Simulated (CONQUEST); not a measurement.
## Run report: C, single-point calculation at one volume of an equation of state

C (Fd-3m, 4 atoms in the cell), computed with Kohn-Sham DFT of a periodic cell, PBEsol, PseudoDojo NC PBEsol, no spin polarisation (CONQUEST 1.3).

The structure derives from an entry of the Crystallography Open Database. It belongs to a series of runs on one base structure; here: volume scaled by 1.02.

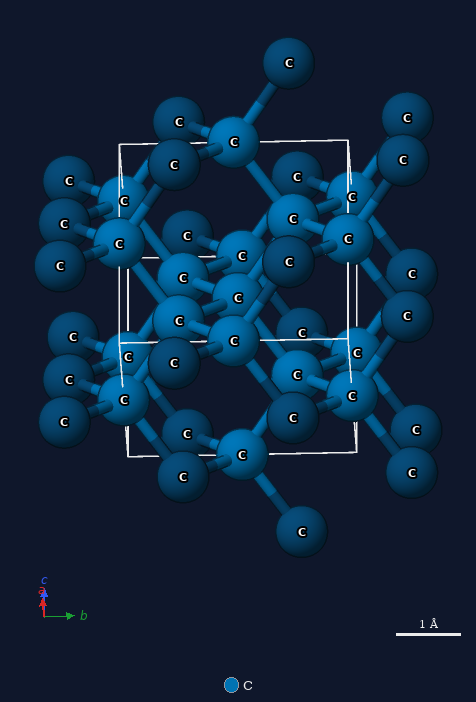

Figure 1. The structure (ball-and-stick view of the cell 2 times as large as that of the calculation, set on its symmetry axes, seen at an oblique angle; neighbours outside the cell are drawn fainter). Near neighbours in the crystal (not all of them lie inside the picture): C has 4 C at 1.55 Å.

Summary:

- outcome: converged
- space group (tolerance 0.01 Å): Fd-3m (227)
- electrons treated: 16
- free energy: −652.9902 eV
- Fermi energy: −3.885 eV
- gap on the k-point mesh: 4.12 eV
- pressure: −6.59 GPa
- largest force (length of the vector): under 0.001 eV/Å
- hardware: 1 thread of AMD EPYC (Zen 5), 128 GiB of memory available, shared host
- wall time: 75 s
- peak memory: 0.4 GiB

Remarks:

The cell is under a tension of 6.6 GPa at this level, so it is not at its equilibrium volume.

Input file:
```
IO.Title C
IO.Coordinates coords.dat
IO.FractionalAtomicCoords T
IO.Iprint 2
IO.Iprint_init 1
General.NumberOfSpecies 1
General.PseudopotentialType hamann
AtomMove.TypeOfRun static
AtomMove.FullStress T
Grid.PointsAlongX 24
Grid.PointsAlongY 24
Grid.PointsAlongZ 36
DM.SolutionMethod diagon
Diag.MPMesh T
Diag.GammaCentred T
Diag.MPMeshX 9
Diag.MPMeshY 9
Diag.MPMeshZ 6
Diag.kT 0.00183747
minE.SCTolerance 1e-6
SC.MaxIters 100
IO.AtomChargeOutput T
%block ChemicalSpeciesLabel
1 12.010 C
%endblock
```

Run as:
```bash
Conquest
```

Log:
```
Simulation cell dimensions:     4.7976 a0 x     4.7976 a0 x     6.7848 a0

      Atomic coordinates (a0)
         Atom         X         Y         Z  Species
            1    0.0000    2.3988    1.6962        1
            2    2.3988    0.0000    5.0886        1
            3    0.0000    0.0000    3.3924        1
            4    2.3988    2.3988    0.0000        1

         Monkhorst-Pack mesh:   9 x   9 x   6 gamma-centred
        This calculation includes non-local pseudopotentials,
         with a maximum core radius of      6.24713685

    Job title: C
    Job to be run: static calculation

    Ground state search:
      Support functions represented with PAO basis
      1:1 PAO to SF mapping
      Non-spin-polarised electrons
      Solving for the K matrix using diagonalisation
      Using Fermi-Dirac smearing

    Integration grid size:     24 x   24 x   36

    Integration grid spacing:  0.200 a0 x 0.200 a0 x 0.188 a0

    Number of species:  1
    --------------------------------------------------------
    |   #  mass (au)  Charge (e)  SF Rad (a0)  NSF  Label  |
    --------------------------------------------------------
    |   1     12.010       4.000        6.597   13  C      |
    --------------------------------------------------------
          SCF tolerance:                 0.00000100
          SCF iterations:               100

    LibXC version:  6. 2. 2
    Using the GGA functional Perdew, Burke & Ernzerhof SOL
    Using the GGA functional Perdew, Burke & Ernzerhof SOL

           radial cut-off to be used is taken to be max PAO cut-off radius for this species:    6.247137

           greatest ang. mom. for making density from PAOs:  2
    Minimum blocs/proc is      324. Maximum blocs/proc is      324
    set_atom_dens: In set_atomic_density, electrons :      16.000000000000
 matrix_size & matrix_size_padH =           52          52

    Screened ion int: energy:     -15.003790248610 Ha

    new_SC_potl: Starting.  Tolerance:  0.10000E-05

    PulayMixSC: Starting Pulay mixing, A_up =  0.500 A_dn =  0.500
    PulayMixSC: Spin non-polarised calculation.
          Harris-Foulkes Energy            :       -24.036445000306109 Ha
          (TS=0 as O(N) or entropic contribution is negligible)
          DFT Total Energy                 :       -23.987542095389411 Ha
          Total number of electrons        :        15.999999999999561
    PulayMixSC: Pulay iteration     1 residual:              0.10062E-01
          Harris-Foulkes Energy            :       -24.001916871228048 Ha
          (TS=0 as O(N) or entropic contribution is negligible)
          DFT Total Energy                 :       -23.995777221104351 Ha
          Total number of electrons        :        16.000001972858300
    PulayMixSC: Pulay iteration     2 residual:              0.41096E-02
          Harris-Foulkes Energy            :       -23.996957450315595 Ha
          (TS=0 as O(N) or entropic contribution is negligible)
          DFT Total Energy                 :       -23.996943840275993 Ha
          Total number of electrons        :        15.999999517332078
    PulayMixSC: Pulay iteration     3 residual:              0.46001E-03
          Harris-Foulkes Energy            :       -23.996947008839538 Ha
          (TS=0 as O(N) or entropic contribution is negligible)
          DFT Total Energy                 :       -23.996946488748531 Ha
          Total number of electrons        :        15.999996257384366
    PulayMixSC: Pulay iteration     4 residual:              0.31034E-04
          Harris-Foulkes Energy            :       -23.996946698878169 Ha
          (TS=0 as O(N) or entropic contribution is negligible)
          DFT Total Energy                 :       -23.996946569769868 Ha
          Total number of electrons        :        15.999995996592519
    PulayMixSC: Pulay iteration     5 residual:              0.14752E-04
          Harris-Foulkes Energy            :       -23.996946595271982 Ha
          (TS=0 as O(N) or entropic contribution is negligible)
          DFT Total Energy                 :       -23.996946595262923 Ha
          Total number of electrons        :        15.999996046880300
    PulayMixSC: Pulay iteration     6 residual:              0.13385E-06
    PulayMixSC: Reached SCF tolerance of  0.13385E-06 after      6 iterations
      | Number of electrons      =        15.999996
      |* band energy as 2Tr[K.H] =        -9.292249328970254 Ha
      |  screened ion-ion energy =       -15.003790248609899 Ha
      |  Ha correction           =        -0.595556868454280 Ha
      |  XC correction           =         0.894647638102550 Ha
      |* Harris-Foulkes energy   =       -23.996946595271982 Ha
      |* DFT total energy        =       -23.996946595262923 Ha
      |  estimated accuracy      =        -0.000000000009059 Ha

    force: Forces on atoms (Ha/a0)
    force:  Atom   X              Y              Z
    force:     1   0.0000000000   0.0000000000   0.0000000000
    force:     2  -0.0000000000   0.0000000000  -0.0000000000
    force:     3   0.0000000000  -0.0000000000  -0.0000000000
    force:     4   0.0000000000   0.0000000000  -0.0000000000

    force: Maximum force :        0.00000000(Ha/a0) on atom         2 in z direction
    force: Force Residual:        0.00000000 Ha/a0
    force: Total stress:          6.50691809     0.00000000     0.00000000 GPa
                             0.00000000     6.50691809    -0.00000000
                             0.00000000    -0.00000000     6.74526816
    force: Average pressure:     -6.58636811 GPa

    force: Finished force
    get_E_and_F: Change in energy during last step of electronic optimisation:  0.10361E-06

    BIBLIOGRAPHY: Please consider citing the following references in the conquest.bib file

    CONQUEST:         Bowler2002pt, Miyazaki2004, Nakata2020
    Basis:            Bowler2019
    DM:               Bowler:2006xr
    Pseudopotentials: Hamann2013, Bowler2019
    XC references from LibXC:
```

File coords.dat:
```
    4.7975780128     0.0000000000     0.0000000000
    0.0000000000     4.7975780128     0.0000000000
    0.0000000000     0.0000000000     6.7847998915
4
  0.0000000000   0.5000000000   0.2500000000 1 T T T
  0.5000000000   0.0000000000   0.7500000000 1 T T T
  0.0000000000   0.0000000000   0.5000000000 1 T T T
  0.5000000000   0.5000000000   0.0000000000 1 T T T
```
